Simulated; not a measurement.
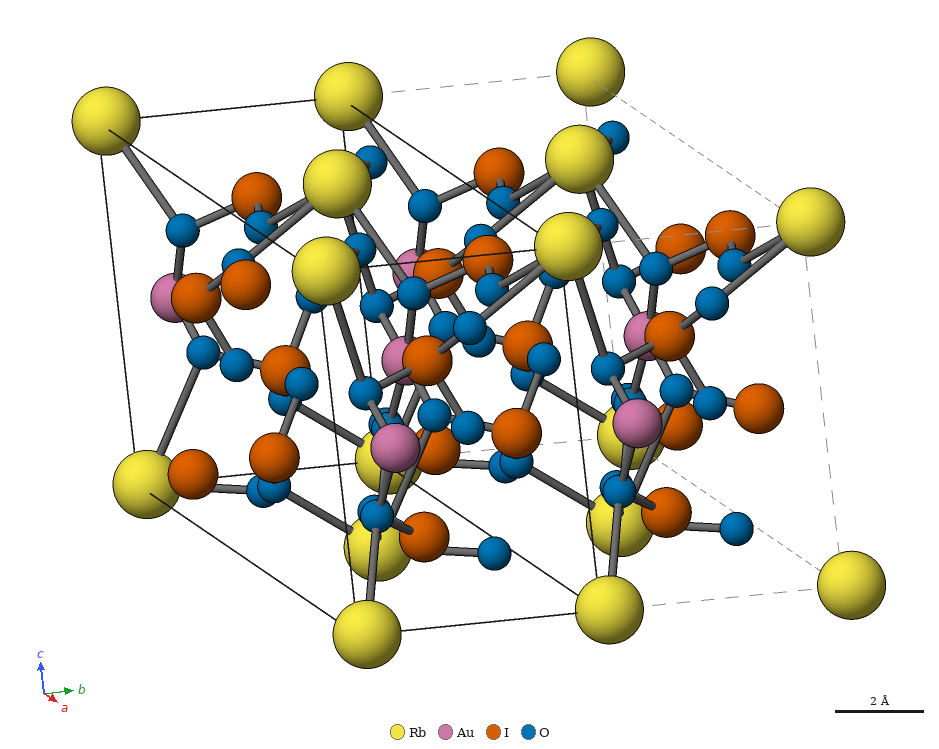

The figure gives a ball-and-stick picture of the atoms, viewed slightly off an axis. Shown are 1×2×1 repeats of the conventional unit cell, one of them outlined in solid lines.

Lattice: a = 14.012 Å, b = 5.952 Å, c = 8.385 Å, α = 90.00°, β = 108.08°, γ = 90.00°.

The composition is RbAuI$_{4}$O$_{12}$.

> What lattice type does the structure have?

Base-centred monoclinic.

> Count the bonded neighbours of each element.

Neighbours within bonding distance: Rb 10, Au 4, I 3 and O 1 to 3 (mean 2.2).

Provenance: a structure listed in the Materials Project. A relaxation with the program, DFT, PBE, plane waves, PAW gave the geometry drawn.

The PBE relaxation behind this (18 atoms in its input) took 1.8 min of wall time on one NVIDIA H100 GPU, with 4 threads of AMD EPYC 7R13 (Zen 3). The host was shared, so the time is rough. The program was a development build.
